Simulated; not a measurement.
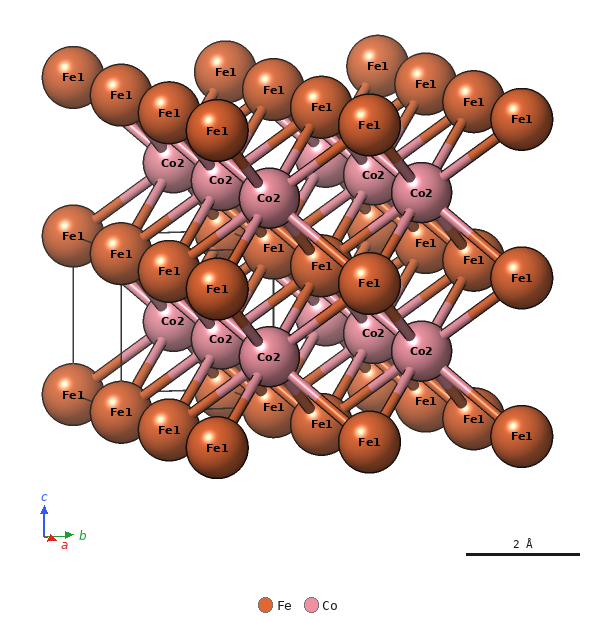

Fig. 1: The structure (ball-and-stick view of the cell of the calculation, repeated 3 × 2 × 2, seen slightly off an axis; atoms are numbered from 1 in the order of the input). An atom can appear more than once, as a periodic image. Near neighbours in the periodic cell (some may lie outside the picture): Fe has 8 Co at 2.46 Å; Co has 8 Fe at 2.46 Å.

# Single-point calculation, with input and output: FeCo

- system: FeCo (Pm-3m, 2 atoms in the cell)
- method: DFT, PBE, plane waves, PAW, spin-polarised

The structure was made by a generator, so it may or may not be a known phase. The run did not end well. Figures and captions count atoms from 1; the log counts them from 0 in places.

### Input
```yaml
crystal:
  lattice:
    - [2.8448268025, 0.0, 0.0]
    - [0.0, 2.8448268025, 0.0]
    - [0.0, 0.0, 2.8448268025]
  atoms:
    - { symbol: Fe, position: [0.0, 0.0, 0.0], spin: 3.18 }
    - { symbol: Co, position: [0.5, 0.5, 0.5], spin: 2.08 }
basis:
  ecutwfc: 420
kpoints:
  mp_grid: { grid: [20, 20, 20] }
hamiltonian:
  xc: pbe
scf:
  occupations: { method: gaussian, width: 0.1 }
  max_iter: 1
output:
  forces: true
  eigenvalues: true
  stress: true
magnetization:
  spin_polarized: true
```

Run on 1 thread of AMD EPYC (Zen 3), 189 GiB of memory available, shared host.

Launch command:
```bash
dft run input.yaml --threads 1 --pin off --max-ram 2560MiB --backend cpu --events-out ev --progress --plain --runs-dir out
```

### The program's output
```
Engine: dft, x86_64-unknown-linux-gnu
Pseudopotentials: kind: paw
Pseudopotential: Fe, paw, valence charge 16, recommended cutoff 420 eV (normal), Fe.paw
Pseudopotential: Co, paw, valence charge 17, recommended cutoff 420 eV (normal), Co.paw
Functional definition: PBE
  parameter kappa = 0.804
  parameter beta = 0.06672455060314922
  exchange = pbe_x(kappa = kappa, mu = beta*pi^2/3)
  correlation = pbe_c(beta = beta)
Crystal: 2 atoms, lattice volume = 23.023 Å³
Basis set: ecut = 420 eV, 461 PW (Γ), exchange–correlation on 40×40×40 points (8 copies of the dense FFT grid, shifted against one another)
Bands: 24, of which v1, the nominal top of the filled ones, is band 17 counted from 1 (16 counted from 0)
Symmetry: 48 space group operations
Space group: Pm-3m (ITA 221), of the structure as read, at distance tolerance 2.8e-5 Å
Magnetic group: BNS 221.92 (UNI 1594), of the structure as read, at distance tolerance 2.8e-5 Å
k-points: 286 of 8000
Non-local potential: Fe, projectors of the file, l = 0: 3, l = 1: 2, l = 2: 3, l = 3: 1
Non-local potential: Co, projectors of the file, l = 0: 3, l = 1: 2, l = 2: 3, l = 3: 1
PAW form: soft (Blöchl's): semilocal exchange-correlation on the pseudo side does not see the compensation charge
PAW one-centre angular grid: Fe, 590 points (default); XC on 64 Gauss nodes
PAW one-centre angular grid: Co, 590 points (default); XC on 64 Gauss nodes
Initial density: superposition of atomic densities (chi_scale 0.1, normalization cell)
Starting moments: Σ|m| = 5.26 μB on 2 of 2 sites
Initial wavefunctions: pseudopotential atomic-orbital guess
Functional: x = pbe(κ = 0.804, μ = 0.2195149727645171), c = pbe(β = 0.06672455060314922)
SCF iter   1: F=—  HF=-9606.398136 eV  |F-HF|=—  |Δ(HF+E_count)|=         —  Δρ=8.25e-2 (↑4.89e-2 ↓8.25e-2)  dr2=2.14e0  dr2_m=1.74e-1  M=4.742 μB ∫|m|=4.830 μB  β_m=0.30  ethr=3.10e-3  ⟨swp⟩=4.1  Hψ=122678  notcnv=0
Mixer restart at iter 1: flushing history
preconditioner: auto → none  [metal: Δε(μ)=0.001 eV  Ē_g=9.870 eV  σ=0.100 eV  W_gap=0.00  n_scr=6 (ndim 8)  ℏωp=31.9 eV  f_vac=0.000  D(μ)=1.07/eV (n_scr^D=6)  sad-step TF]
Error: did not converge after 1 iterations: dr2 = 2.14e0 (threshold 1.00e-7), under the density mixer `msr1`, which `scf.mixing.algorithm: auto` chose by the deck's other keys (type `scf.mixing.algorithm: msr1` to keep it); raise `scf.max_iter`, which need not help a stalled SCF, or adjust the mixing (`scf.mixing`) or, under a smearing, its width (`scf.occupations.width`, in either direction: another width is another result); this SCF holds its density and magnetisation to the symmetry operations that it keeps, and cannot end on a state that breaks one of them: if the state sought breaks one, re-run with `crystal.symmetry.detect: false`, without `crystal.symmetry.time_reversal: true`, on a non-collinear deck whose state breaks time reversal, with `crystal.symmetry.time_reversal: false` beside it (there exact exchange or a DFT+U term alone can polarise the run; a magnetic state wants starting moments), where the deck allows it (that run may end on another state, and need not converge either); the iterations of this SCF solved its open shells (`scf.mixing.spin_hold`): under `scf.lower_state_search: off` none does, but the run then seeks no lower state either and can end higher; this run sums exchange and correlation on more points than the dense box has (`basis.xc_grid`), where a deck that converges on the dense box may not converge: try another level (where the key is left out runs that use forces, runs that use the stress, dielectric runs by a finite field, finite-displacement phonons, runs of phonons.displacement_patterns under a GGA or a meta-GGA, phonons by method: dfpt, dielectric runs by the response, runs on support functions, runs on PAW files under a meta-GGA or a hybrid on one, runs at kind: all_electron or under a hybrid on a GGA, runs under a text's formulas of a gradient, and runs on PAW files that evaluate rPW86 or Becke's exchange or LYP's correlation can take a finer level, which can go by the root key accuracy; a number is taken as typed), or, where it is served, `1`, the dense box, on which forces and the stress change with where the atoms sit on the grid; a lower level also moves a field's Born charges, by the response (dielectric, § Limitations, in the input reference) or by a finite field; under a meta-GGA, try another mixer (`scf.mixing.algorithm: anderson` or `broyden`); mind that the stability of the state on which such a run converges can go unchecked at the default of `scf.lower_state_search`; see `basis.xc_grid`, Limitations — the other mixer that `auto` picks from is left to try (`scf.mixing.algorithm: broyden`); it can need more iterations, either can converge an SCF that the other leaves open, and the two can end on different states; the input reference at `scf.mixing.algorithm` says more, and from which start to try it
```

### What the run reported

- outcome: not converged
- space group (tolerance 0.01 Å): Pm-3m (221)
- wall time: 14 s
- peak memory: 0.49 GiB

### Diagnosis

The input was spoiled on purpose: too few SCF iterations. The cap is below what the field needs. The run did not converge: “did not converge after 1 iterations: dr2 = 2.14e0 (threshold 1.00e-7), under the density mixer `msr1`, which `scf.mixing.algorithm: auto` chose by the deck's other keys (type `scf.mixing.algorithm: msr1` to keep it) …” Its last values are not results.
